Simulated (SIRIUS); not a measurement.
SnTe

Input file:

```
{
  "control": {
    "processing_unit": "cpu",
    "std_evp_solver_name": "lapack",
    "gen_evp_solver_name": "lapack",
    "verbosity": 2,
    "print_forces": true,
    "ortho_rf": true,
    "use_second_variation": true,
    "rmt_max": 3.0,
    "num_bands_to_print": 24,
    "save_wf": true
  },
  "parameters": {
    "electronic_structure_method": "full_potential_lapwlo",
    "xc_functionals": ["XC_GGA_X_PBE_SOL", "XC_GGA_C_PBE_SOL"],
    "core_relativity": "dirac",
    "valence_relativity": "iora",
    "num_fv_states": 30,
    "smearing": "fermi_dirac",
    "smearing_width": 0.0018374661,
    "pw_cutoff": 20,
    "gk_cutoff": 3.31,
    "lmax_apw": 10,
    "lmax_rho": 8,
    "lmax_pot": 8,
    "num_mag_dims": 0,
    "auto_rmt": 0,
    "ngridk": [7, 7, 7],
    "shiftk": [0, 0, 0],
    "num_dft_iter": 80,
    "energy_tol": 1e-07,
    "density_tol": 1e-05,
    "use_symmetry": true
  },
  "settings": {"tol_ne": 1e-10},
  "iterative_solver": {"type": "exact"},
  "mixer": {"type": "anderson", "beta": 0.5, "max_history": 8},
  "unit_cell": {
    "lattice_vectors": [[0.0, 5.9542435598, 5.9542435598], [5.9542435598, 0.0, 5.9542435598], [5.9542435598, 5.9542435598, 0.0]],
    "atom_types": ["Sn", "Te"],
    "atom_files": {"Sn": "Sn.json", "Te": "Te.json"},
    "atoms": {"Sn": [[0.003592, -0.009835, -0.003528]], "Te": [[0.510412, 0.494138, 0.5059]]}
  }
}
```

Command:

```sh
OMP_NUM_THREADS=1 sirius.scf --input=sirius_start.json --output=start.json
OMP_NUM_THREADS=1 sirius.scf --input=sirius.json --output=output.json --task=1
```

Below, planes, directions and counts refer to the standardised cell (a = 7.72 Å, b = 4.46 Å, c = 4.46 Å, α = 90.00°, β = 125.26°, γ = 90.00°).

Space group P1.

Level of theory: Kohn-Sham DFT of a periodic cell, PBEsol, all-electron FP-LAPW (SIRIUS).

### Predict the electron density between the atoms.

Sn–Te (3.11 Å): ρ at the midpoint is about 0.24 e/Å³.
Sn–Te (3.19 Å): ρ at the midpoint is about 0.21 e/Å³.

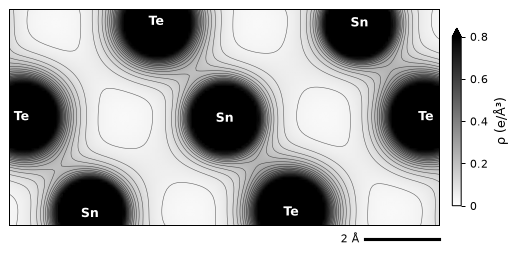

Computed electron density on the (111) plane of the standardised cell. 

The calculation treats all electrons.

A run of the PBEsol single point behind this (2 atoms in its input) took 3.1 min of wall time on one thread of Arm Neoverse V2. The host was shared with other jobs.
